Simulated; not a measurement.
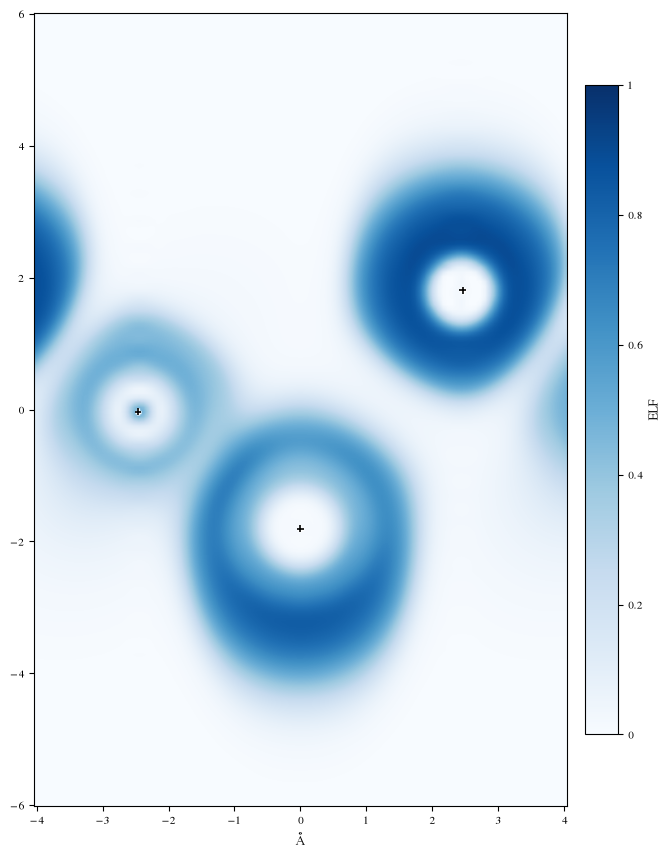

The electron localisation function on a plane through atoms (crosses mark nuclei in the plane).

The calculation used DFT r2SCAN, scalar-relativistic, plane waves, PAW.

Candidates:
A. CsPbBr$_{3}$, a = 8.44 Å, b = 11.69 Å, c = 7.69 Å, α = 90.00°, β = 90.00°, γ = 90.00°. Space group Pnma.
B. BiTeBr (slab), a = 4.27 Å, b = 4.27 Å, c = 19.60 Å, α = 90.00°, β = 90.00°, γ = 120.00°. 

Which system is this?

Answer. Candidate B: BiTeBr on the (110) plane of the calculation cell, a cut from vacuum to vacuum, which holds Te, Bi and Br. Bi–Te (3.04 Å): the ELF peaks at about 0.70 in the valence shell of Te, 1.3 Å from its nucleus, and drops to about 0.35 between the two atoms.

Of two timed runs behind this (inputs of 3 to 20 atoms), the shorter took 10 s of wall time and the longer 2.4 min, on 2 to 8 threads of Intel Xeon 6975P-C (Granite Rapids). The hosts were shared with other jobs. The program was a development build.
